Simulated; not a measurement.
## Run report: MoS2, geometry relaxation (part 2 of 2)

Continued. System: MoS2 (P6₃/mmc, 6 atoms in the cell). Method: DFT r2SCAN, scalar-relativistic, plane waves, PAW, spin-polarised; cutoff 500 eV, 8×8×2 k-mesh, Gaussian smearing of 0.05 eV, collinear spins. The structure derives from an entry of the Crystallography Open Database. It belongs to a series of runs on one base structure; here: volume × 0.980.

Geometry of the input (Å; fractional positions):
```
3.1632  0.0000  0.0000
-1.5816  2.7394  0.0000
0.0000  0.0000  12.8769
Mo 0.3333  0.6667  0.2500
Mo 0.6667  0.3333  0.7500
S  0.3333  0.6667  0.6302
S  0.6667  0.3333  0.1302
S  0.3333  0.6667  0.8698
S  0.6667  0.3333  0.3698
```

Output, continued
```
SCF iter   1: F=—  HF=-13564.319569 eV  |F-HF|=—  |Δ(HF+E_count)|=         —  Δρ=2.08e-4 (↑2.08e-4 ↓2.08e-4)  dr2=1.40e-4  dr2_τ=1.74e-4  dr2_m=2.61e-9  M=0.000 μB ∫|m|=0.000 μB  β_m=0.30  ethr=2.21e-7  ⟨swp⟩=3.1  Hψ=7159  notcnv=0
preconditioner: auto → Resta (q_TF=auto, 2.402 Å⁻¹)  ε∞=7.4  [insulator: Δε(μ)=1.249 eV  Ē_g=8.362 eV  σ=0.050 eV  W_gap=1.00  n_scr=26 (ndim 8)  ℏωp=21.1 eV  f_vac=0.027  D(μ)=0.00/eV (n_scr^D=0)  ε∞_Penn≈7.4]
spin=Collinear: Resta preconditioning applied to the charge; magnetization (m = ρ↑ − ρ↓) channel mixes plain (no charge-response kernel on spin).
SCF iter   2: F=—  HF=-13564.319994 eV  |F-HF|=—  |Δ(HF+E_count)|=   4.25e-4  Δρ=1.61e-4 (↑1.61e-4 ↓1.60e-4)  dr2=7.28e-5  dr2_τ=9.49e-7  dr2_m=1.72e-9  M=0.000 μB ∫|m|=0.000 μB  β_m=0.30  ethr=2.21e-7  ⟨swp⟩=2.9  Hψ=2502  notcnv=0  κ⁻¹=1.0e0(r=1)
SCF iter   3: F=—  HF=-13564.320024 eV  |F-HF|=—  |Δ(HF+E_count)|=   2.95e-5  Δρ=1.22e-4 (↑1.22e-4 ↓1.22e-4)  dr2=4.02e-5  dr2_τ=4.22e-7  dr2_m=1.09e-9  M=0.000 μB ∫|m|=0.000 μB  β_m=0.30  ethr=1.40e-7  ⟨swp⟩=1.0  Hψ=1320  notcnv=0  κ⁻¹=5.2e-2(r=2)
SCF iter   4: F=—  HF=-13564.320104 eV  |F-HF|=—  |Δ(HF+E_count)|=   8.04e-5  Δρ=8.04e-5 (↑8.04e-5 ↓8.03e-5)  dr2=3.45e-5  dr2_τ=1.80e-7  dr2_m=4.10e-10  M=0.000 μB ∫|m|=0.000 μB  β_m=0.30  ethr=7.73e-8  ⟨swp⟩=1.0  Hψ=1320  notcnv=0  κ⁻¹=2.9e-3(r=3)
SCF iter   5: F=—  HF=-13564.320163 eV  |F-HF|=—  |Δ(HF+E_count)|=   5.89e-5  Δρ=5.96e-5 (↑5.96e-5 ↓5.95e-5)  dr2=2.39e-5  dr2_τ=9.56e-8  dr2_m=2.13e-10  M=0.000 μB ∫|m|=0.000 μB  β_m=0.30  ethr=6.64e-8  ⟨swp⟩=2.0  Hψ=1615  notcnv=0  κ⁻¹=1.8e-3(r=4)
SCF iter   6: F=—  HF=-13564.320216 eV  |F-HF|=—  |Δ(HF+E_count)|=   5.32e-5  Δρ=2.30e-5 (↑2.30e-5 ↓2.30e-5)  dr2=2.82e-6  dr2_τ=3.17e-8  dr2_m=5.34e-12  M=0.000 μB ∫|m|=0.000 μB  β_m=0.30  ethr=4.60e-8  ⟨swp⟩=2.5  Hψ=2311  notcnv=0  κ⁻¹=1.2e-4(r=5)
SCF iter   7: F=—  HF=-13564.320216 eV  |F-HF|=—  |Δ(HF+E_count)|=   5.21e-7  Δρ=4.49e-6 (↑4.49e-6 ↓4.48e-6)  dr2=9.60e-8  dr2_τ=5.28e-9  dr2_m=6.68e-13  M=0.000 μB ∫|m|=0.000 μB  β_m=0.30  ethr=5.43e-9  ⟨swp⟩=2.0  Hψ=2190  notcnv=0  κ⁻¹=1.6e-5(r=6)
SCF iter   8: F=—  HF=-13564.320216 eV  |F-HF|=—  |Δ(HF+E_count)|=   6.87e-8  Δρ=3.92e-6 (↑3.92e-6 ↓3.92e-6)  dr2=4.99e-8  dr2_τ=7.16e-10  dr2_m=2.88e-13  M=0.000 μB ∫|m|=0.000 μB  β_m=0.30  ethr=1.85e-10  ⟨swp⟩=1.7  Hψ=1661  notcnv=0  κ⁻¹=1.4e-5(r=7)
SCF iter   9: F=-13564.320216 eV  HF=-13564.320216 eV  |F-HF|=7.15e-8  |Δ(HF+E_count)|=   2.08e-7  Δρ=3.22e-6 (↑3.22e-6 ↓3.21e-6)  dr2=9.13e-8  dr2_τ=7.92e-10  dr2_m=9.05e-14  M=0.000 μB ∫|m|=0.000 μB  ethr=9.59e-11  ⟨swp⟩=1.8  Hψ=3696  notcnv=0
the starting moments were not kept: the SCF closed with an absolute magnetisation of 6.5e-7 μB, where they sum to 0.1 μB in size (2 sites). That is at most 0.1 of that sum. Measured as dr2_m measures the in/out step, that magnetisation stands 3.4e-14 eV from none, at or under the dr2_threshold of 4.3e-7 eV: it is no larger than a step whose dr2_m would equal this threshold.
SCF 3 converged in 9 iterations: F = -13564.320216 eV  dr2 = 9.13e-8
relax step   3: F+E_penalty+E_count = -13564.32021594 eV  Δ(F+E_penalty+E_count) = -9.215e-4 eV  max|allowed force component| = 1.591e-3 eV/Å  Δτ_max = 0.0060 Å  P = +0.482 GPa  Ω = 111.584 Å³  energy of the carried Pulay correction = -4.254e-18 eV  fix = [volume]  reactions: volume +0.482 GPa  (9 SCF iters, dr2 threshold 4.34e-7 eV, accepted)
Initial wavefunctions: pseudopotential atomic-orbital guess (no wavefunctions were taken with the density)
iter 1 solved again at ethr=1.33e-7 eV; its pass at ethr=3.10e-3 eV (dr2=6.91e-5 eV) is discarded
SCF iter   1: F=—  HF=-13564.320248 eV  |F-HF|=—  |Δ(HF+E_count)|=         —  Δρ=2.40e-5 (↑2.40e-5 ↓2.40e-5)  dr2=1.49e-7  dr2_τ=1.36e-7  dr2_m=1.35e-13  M=0.000 μB ∫|m|=0.000 μB  β_m=0.30  ethr=1.33e-7  ⟨swp⟩=4.1  Hψ=10246  notcnv=0
preconditioner: auto → Resta (q_TF=auto, 2.402 Å⁻¹)  ε∞=7.4  [insulator: Δε(μ)=1.250 eV  Ē_g=8.362 eV  σ=0.050 eV  W_gap=1.00  n_scr=26 (ndim 8)  ℏωp=21.1 eV  f_vac=0.027  D(μ)=0.00/eV (n_scr^D=0)  ε∞_Penn≈7.4]
spin=Collinear: Resta preconditioning applied to the charge; magnetization (m = ρ↑ − ρ↓) channel mixes plain (no charge-response kernel on spin).
SCF iter   2: F=—  HF=-13564.320257 eV  |F-HF|=—  |Δ(HF+E_count)|=   9.21e-6  Δρ=1.68e-5 (↑1.68e-5 ↓1.68e-5)  dr2=5.50e-8  dr2_τ=8.57e-8  dr2_m=6.59e-14  M=0.000 μB ∫|m|=0.000 μB  β_m=0.30  ethr=2.87e-10  ⟨swp⟩=3.1  Hψ=2779  notcnv=0  κ⁻¹=1.0e0(r=1)
SCF iter   3: F=—  HF=-13564.320260 eV  |F-HF|=—  |Δ(HF+E_count)|=   2.59e-6  Δρ=1.24e-5 (↑1.24e-5 ↓1.24e-5)  dr2=3.02e-8  dr2_τ=4.60e-8  dr2_m=4.28e-14  M=0.000 μB ∫|m|=0.000 μB  β_m=0.30  ethr=1.06e-10  ⟨swp⟩=1.4  Hψ=1491  notcnv=0  κ⁻¹=3.0e-2(r=2)
SCF iter   4: F=—  HF=-13564.320263 eV  |F-HF|=—  |Δ(HF+E_count)|=   3.01e-6  Δρ=1.19e-6 (↑1.19e-6 ↓1.18e-6)  dr2=3.77e-9  dr2_τ=2.19e-10  dr2_m=5.64e-15  M=0.000 μB ∫|m|=0.000 μB  β_m=0.30  ethr=5.81e-11  ⟨swp⟩=2.0  Hψ=2280  notcnv=0  κ⁻¹=1.7e-3(r=3)
SCF iter   5: F=—  HF=-13564.320263 eV  |F-HF|=—  |Δ(HF+E_count)|=   1.40e-8  Δρ=6.28e-7 (↑6.28e-7 ↓6.26e-7)  dr2=2.20e-9  dr2_τ=2.15e-11  dr2_m=2.57e-15  M=0.000 μB ∫|m|=0.000 μB  β_m=0.30  ethr=7.25e-12  ⟨swp⟩=2.3  Hψ=1814  notcnv=0  κ⁻¹=8.4e-4(r=4)
SCF iter   6: F=—  HF=-13564.320263 eV  |F-HF|=—  |Δ(HF+E_count)|=   2.58e-9  Δρ=2.00e-7 (↑1.99e-7 ↓2.00e-7)  dr2=1.79e-10  dr2_τ=3.81e-12  dr2_m=7.81e-17  M=0.000 μB ∫|m|=0.000 μB  β_m=0.30  ethr=4.23e-12  ⟨swp⟩=2.0  Hψ=2282  notcnv=0  κ⁻¹=2.0e-5(r=5)
SCF iter   7: F=-13564.320263 eV  HF=-13564.320263 eV  |F-HF|=5.09e-11  |Δ(HF+E_count)|=  6.37e-11  Δρ=1.43e-7 (↑1.43e-7 ↓1.43e-7)  dr2=7.59e-11  dr2_τ=3.99e-12  dr2_m=3.62e-17  M=0.000 μB ∫|m|=0.000 μB  ethr=1.00e-12  ⟨swp⟩=3.2  Hψ=4409  notcnv=0
the starting moments were not kept: the SCF closed with an absolute magnetisation of 1.4e-8 μB, where they sum to 0.1 μB in size (2 sites). That is at most 0.1 of that sum. Measured as dr2_m measures the in/out step, that magnetisation stands 1.7e-17 eV from none, at or under the dr2_threshold of 2.4e-10 eV: it is no larger than a step whose dr2_m would equal this threshold.
SCF 4 converged in 7 iterations: F = -13564.320263 eV  dr2 = 7.59e-11
relax step   4: F+E_penalty+E_count = -13564.32026289 eV  Δ(F+E_penalty+E_count) = -4.695e-5 eV  max|allowed force component| = 1.570e-3 eV/Å  Δτ_max = 0.0000 Å  P = +0.482 GPa  Ω = 111.584 Å³  fix = [volume]  reactions: volume +0.482 GPa  stress off target by 4.11e-2 GPa on what of the cell is left free  SCF on the basis re-selected at this cell (its energy is not comparable with the rows above)  (7 SCF iters)
```

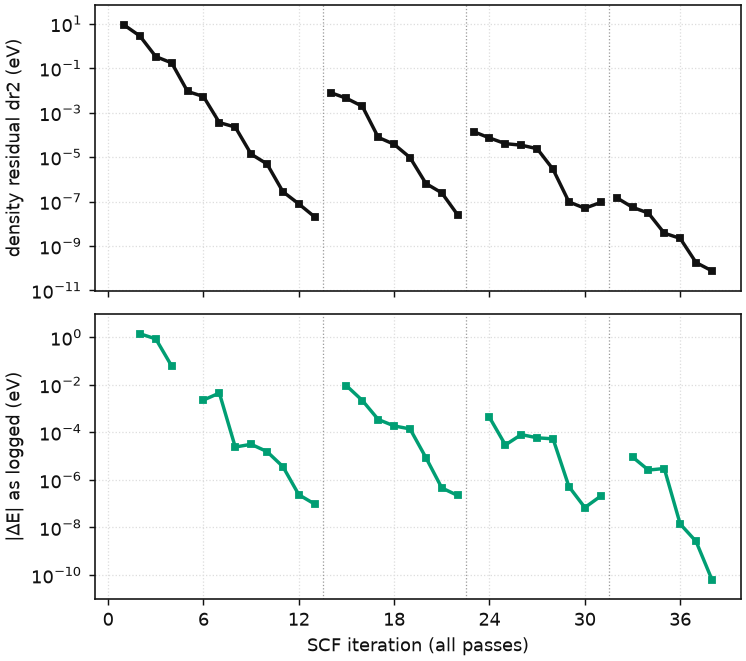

Figure 1. Convergence of the self-consistent field: density residual dr2 and size of the energy change against the SCF iteration. The dotted lines part the SCF passes of the relaxation: geometry steps, rejected trials and re-solves on a re-selected basis. The passes take 13, 9, 9 and 7 iterations.

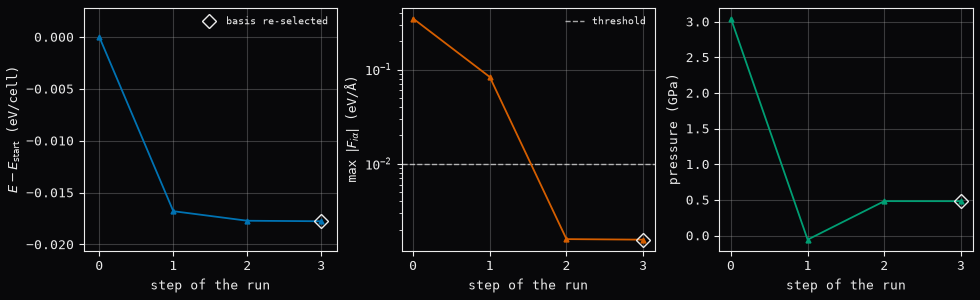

Figure 2. Progress of the relaxation, step by step (the first geometry is step 0 here and step 1 in the log).

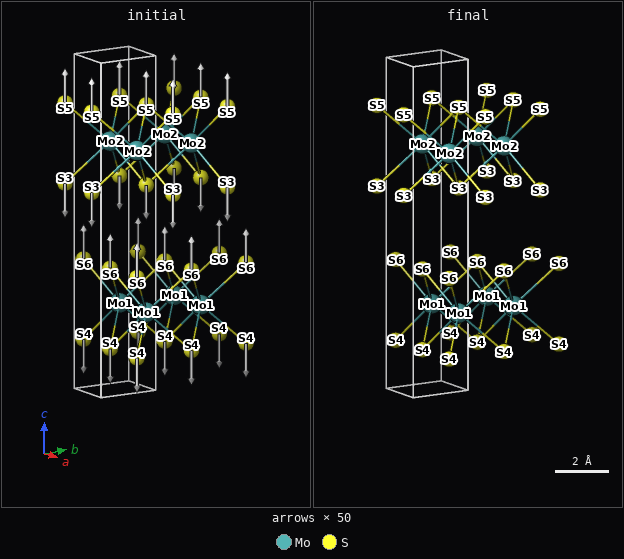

Figure 3. Before (left) and after (right) the relaxation, at one scale (ball-and-stick view of the cell of the calculation, repeated 2 × 2 × 1, with bonded neighbours outside it, seen slightly off an axis). The white arrows give the displacements (without the part carried along by the change of the cell), magnified 50 times. The energy falls by 17.7 meV per cell of the calculation in 2 geometry steps. The largest force component goes from 0.35 to 0.0016 eV/Å. The pressure goes from 3.04 to 0.48 GPa. The largest moves relative to the cell, 0.027 Å, are those of S3, S4, S5 and S6. Mo stays in place. The drawn cell changes at constant volume: a = b 3.163 → 3.180 Å (+0.5 %), c 12.877 → 12.738 Å (−1.1 %). Among the contacts that change: Mo1–S4 2.390 → 2.405 Å. The space group stays P6_3/mmc (No. 194). A last SCF at the same geometry on a re-selected plane-wave basis shifts the energy by next to nothing (0.0 meV per cell of the calculation). (Atoms are counted from 1 in the order of the input.)

```
basis re-selected at this cell: Δ(F+E_penalty+E_count) = -4.695e-5 eV, ΔP = -0.001 GPa vs the last step (what re-selecting the basis moved, of the pressure what is left beyond the Pulay correction that the steps carried, after the strain that the cell walked since its last selection, with what the two solves' SCF thresholds leave and, on support functions, any second-order correction that the steps lacked; it is no measure of the basis error at this ecutwfc). This SCF's stress stands 4.11e-2 GPa from its target on what of the cell is left free (relax.cell.stress_tol is 1.00e-1 GPa) and its largest allowed force component is 1.57e-3 eV/Å (relax.f_tol is 1.00e-2 eV/Å): within both
SCF converged after 7 iterations
Stability not checked: this state was not tested for a lower state beside it, because the mixer in use, unlike msr1, does not test its closes by its own steps (another_mixer; see scf.mixing.algorithm and scf.lower_state_search)
Magnetization: 0.0000 μB (26.0000 up, 26.0000 down)
Absolute magnetization: 0.0000 μB (∫|ρ↑−ρ↓|, with the PAW one-centre terms)
Spin contamination: 0.0000 ħ² per cell (⟨S²⟩ above its minimum at these occupations)
Per-site moments (μB) at R_I (Å): [(-6.290129393170469e-10, 0.9919627784383378), (-6.290129189906782e-10, 0.9919627784383378), (-1.1220400400360675e-10, 0.9919627784383388), (-1.1220397280284226e-10, 0.991962778438338), (-1.1220399651389386e-10, 0.9919627784383378), (-1.12203941051301e-10, 0.9919627784383378)]
Free energy (F): -13564.320263 eV
Harris-Foulkes:  -13564.320263 eV  (|F-HF|=5.09e-11)
Internal energy: -13564.320263 eV  (E = F + TS)
E sigma→0 (E₀):  -13564.320263 eV
Fermi energy:    10.694082 eV
--- Per-component energies (eV) ---
  E_band       = -384.727198
  E_kinetic    = 1308.966442
  E_local      = -4240.891876  (includes V_loc(G=0)·N_el)
  E_nonlocal   = 396.861143
  E_hartree    = 1649.397491
  E_xc         = -725.033589
  E_vxc        = -891.725212  (∫ρ·V_xc dr)
  E_paw        = -8871.639232  (= ΣΔE_a)
  E_vpaw       = -308.253292  (= ΣTr[D̂ρ^β])
  E_aug_tail   = 0.000014  (compensation charges beyond the density's cutoff)
  E_vtau       = 51.521092  (kinetic-family band-sum trace: ∫τ·v_τ [+ j·A + Jᵃ·Aᵃ] dr)
  E_ewald      = -3081.099181
  E_core_change = -0.881474  (= ΣΔE_core)
  E_smearing   = -0.000000  (= −TS)
  E_closure    = 0.000000  (closes the sum)
  Σ components = -13564.320263   (vs F -13564.320263, Δ=0.00e0)
--- Forces (eV/Å), atoms counted from 1 ---
  atom   1  Mo     0.00000000    -0.00000000     0.00000000
  atom   2  Mo    -0.00000000     0.00000000    -0.00000000
  atom   3  S     -0.00000000     0.00000000    -0.00157000
  atom   4  S      0.00000000    -0.00000000    -0.00157000
  atom   5  S     -0.00000000     0.00000000     0.00157000
  atom   6  S      0.00000000    -0.00000000     0.00157000
  max |Σ_I F_I| component: 3.47e-17 eV/Å
--- Stress (GPa, compression-positive) ---
        0.461059      -0.000000      -0.000000
       -0.000000       0.461059       0.000000
       -0.000000       0.000000       0.522740
  P = ⅓ Tr σ = 0.4816 GPa (4.816 kbar)
--- Band table (eV; the first three rows and the last of 40) ---
  k-point 0 ↑: bands = ["-53.3852", "-53.3852", "-26.7833", "-26.7833", "-26.5712", "-26.5712", "-26.5712", "-26.5712", "-5.4555", "-5.2852", "-4.1092", "-3.8197", "3.1641", "3.9535", "6.6274", "6.6274", "6.6358", "6.6358", "6.7389", "7.7735", "7.7735", "7.8017", "7.8017", "8.6053", "9.0839", "10.0714", "12.3765", "12.3765", "12.3936", "12.3936", "12.5879", "12.5879", "12.6971"]
  k-point 1 ↑: bands = ["-53.3852", "-53.3852", "-26.7833", "-26.7833", "-26.5712", "-26.5712", "-26.5712", "-26.5712", "-5.3780", "-5.3780", "-3.9580", "-3.9580", "3.5102", "3.5102", "6.6316", "6.6316", "6.6316", "6.6316", "7.5136", "7.5136", "7.7876", "7.7876", "7.7876", "7.7876", "9.7856", "9.7856", "12.3818", "12.3818", "12.3818", "12.3818", "12.6455", "12.6455", "12.6455"]
  k-point 2 ↑: bands = ["-53.3791", "-53.3791", "-26.7712", "-26.7711", "-26.6314", "-26.6314", "-26.5848", "-26.5848", "-5.2169", "-5.0494", "-4.0062", "-3.7366", "3.4269", "4.2055", "6.1433", "6.1662", "6.2263", "6.8671", "6.8831", "6.9882", "7.4189", "7.4532", "7.9958", "8.8600", "9.0553", "9.6703", "12.0613", "12.1866", "12.3087", "12.3209", "12.3622", "12.4566", "12.7413"]
  k-point 19 ↓: bands = ["-53.3392", "-53.3392", "-26.9030", "-26.9030", "-26.7857", "-26.7857", "-26.6911", "-26.6911", "-3.2017", "-3.2017", "-3.0917", "-3.0917", "3.8756", "3.8756", "4.2571", "4.2571", "5.3069", "5.3069", "5.9740", "5.9740", "6.3983", "6.3983", "7.2897", "7.2897", "9.2670", "9.2670", "11.3764", "11.3764", "12.7605", "12.7605", "13.0380", "13.0380", "14.4802"]
--- Relaxed structure (3 steps of the walk, 3 accepted, 1 SCFs on fresh bases) ---
  F+E_penalty+E_count = -13564.32026289 eV   max|allowed force component| = 1.570e-3 eV/Å   (the final SCF, on the basis selected at the relaxed cell)
  cell:  # Å, volume = 111.5839 Å³
    - [3.180458197925329, -2.9024771509510643e-11, 0.0]
    - [-1.5902290989375283, 2.7543575950923236, 0.0]
    - [0.0, 0.0, 12.737716933554248]
  atoms:
    - { symbol: Mo, position: [0.3333333333333333, 0.6666666666666665, 0.24999999999999997] }
    - { symbol: Mo, position: [0.6666666666666666, 0.3333333333333333, 0.7499999999999999] }
    - { symbol: S, position: [0.3333333333333333, 0.6666666666666665, 0.6280967767301089] }
    - { symbol: S, position: [0.6666666666666666, 0.3333333333333333, 0.1280967767301091] }
    - { symbol: S, position: [0.3333333333333333, 0.6666666666666665, 0.8719032232698907] }
    - { symbol: S, position: [0.6666666666666666, 0.3333333333333333, 0.3719032232698908] }
--- Löwdin populations: 6 sites ---
  site symbol       q [e]    m [muB]
     0     Mo     13.6354    -0.0000
     1     Mo     13.6354    -0.0000
     2      S      6.0814    -0.0000
     3      S      6.0814    -0.0000
     4      S      6.0814    -0.0000
     5      S      6.0814    -0.0000
  spilling = 0.007764 (of n_electrons = 52.000000)
```

File populations.tsv
```
# site	symbol	l	j	q_up	q_dn
# orbitals = lowdin
# n_electrons = 52.000000
# spilling = 0.007764
0	Mo	0_4S	-	0.983743	0.983743
0	Mo	0_5S	-	0.257591	0.257591
0	Mo	1_4P	-	2.996931	2.996931
0	Mo	2_4D	-	2.579443	2.579443
1	Mo	0_4S	-	0.983743	0.983743
1	Mo	0_5S	-	0.257591	0.257591
1	Mo	1_4P	-	2.996931	2.996931
1	Mo	2_4D	-	2.579443	2.579443
2	S	0_3S	-	0.882109	0.882109
2	S	1_3P	-	2.158574	2.158574
3	S	0_3S	-	0.882109	0.882109
3	S	1_3P	-	2.158574	2.158574
4	S	0_3S	-	0.882109	0.882109
4	S	1_3P	-	2.158574	2.158574
5	S	0_3S	-	0.882109	0.882109
5	S	1_3P	-	2.158574	2.158574
```

Trajectory as extended XYZ (Å, eV, eV/Å), 4 frames, from step=1 to step=4
```
6
Lattice="3.1632 0.0000 0.0000 -1.5816 2.7394 0.0000 0.0000 0.0000 12.8769" Properties=species:S:1:pos:R:3:forces:R:3 step=1 energy=-13564.30250 pressure_GPa=3.04
Mo    0.0000    1.8263    3.2192    0.0000   0.0000   0.0000
Mo    1.5816    0.9131    9.6577    0.0000   0.0000   0.0000
S     0.0000    1.8263    8.1157    0.0000   0.0000  -0.3472
S     1.5816    0.9131    1.6772    0.0000   0.0000  -0.3472
S     0.0000    1.8263   11.1997    0.0000   0.0000   0.3472
S     1.5816    0.9131    4.7613    0.0000   0.0000   0.3472
6
Lattice="3.1832 0.0000 0.0000 -1.5916 2.7567 0.0000 0.0000 0.0000 12.7161" Properties=species:S:1:pos:R:3:forces:R:3 step=2 energy=-13564.31929 pressure_GPa=-0.06
Mo    0.0000    1.8378    3.1790    0.0000   0.0000   0.0000
Mo    1.5916    0.9189    9.5371    0.0000   0.0000   0.0000
S     0.0000    1.8378    7.9810    0.0000   0.0000   0.0833
S     1.5916    0.9189    1.6230    0.0000   0.0000   0.0833
S     0.0000    1.8378   11.0931    0.0000   0.0000  -0.0833
S     1.5916    0.9189    4.7351    0.0000   0.0000  -0.0833
6
Lattice="3.1805 0.0000 0.0000 -1.5902 2.7544 0.0000 0.0000 0.0000 12.7377" Properties=species:S:1:pos:R:3:forces:R:3 step=3 energy=-13564.32022 pressure_GPa=0.48
Mo    0.0000    1.8362    3.1844    0.0000   0.0000   0.0000
Mo    1.5902    0.9181    9.5533    0.0000   0.0000   0.0000
S     0.0000    1.8362    8.0005    0.0000   0.0000  -0.0016
S     1.5902    0.9181    1.6317    0.0000   0.0000  -0.0016
S     0.0000    1.8362   11.1061    0.0000   0.0000   0.0016
S     1.5902    0.9181    4.7372    0.0000   0.0000   0.0016
6
Lattice="3.1805 0.0000 0.0000 -1.5902 2.7544 0.0000 0.0000 0.0000 12.7377" Properties=species:S:1:pos:R:3:forces:R:3 step=4 energy=-13564.32026 pressure_GPa=0.48
Mo    0.0000    1.8362    3.1844    0.0000   0.0000   0.0000
Mo    1.5902    0.9181    9.5533    0.0000   0.0000   0.0000
S     0.0000    1.8362    8.0005    0.0000   0.0000  -0.0016
S     1.5902    0.9181    1.6317    0.0000   0.0000  -0.0016
S     0.0000    1.8362   11.1061    0.0000   0.0000   0.0016
S     1.5902    0.9181    4.7372    0.0000   0.0000   0.0016
```

The r2SCAN fixed-volume relaxation behind this (6 atoms in its input) needed 27 s (wall time) on 4 threads of Arm Neoverse V1, with a peak memory of 0.76 GiB. The command was `dft run input.yaml --threads 4 --pin off --max-ram 7168MiB --backend cpu --events-out ev --progress --plain --runs-dir out`. The host was shared, and the program was a development build.
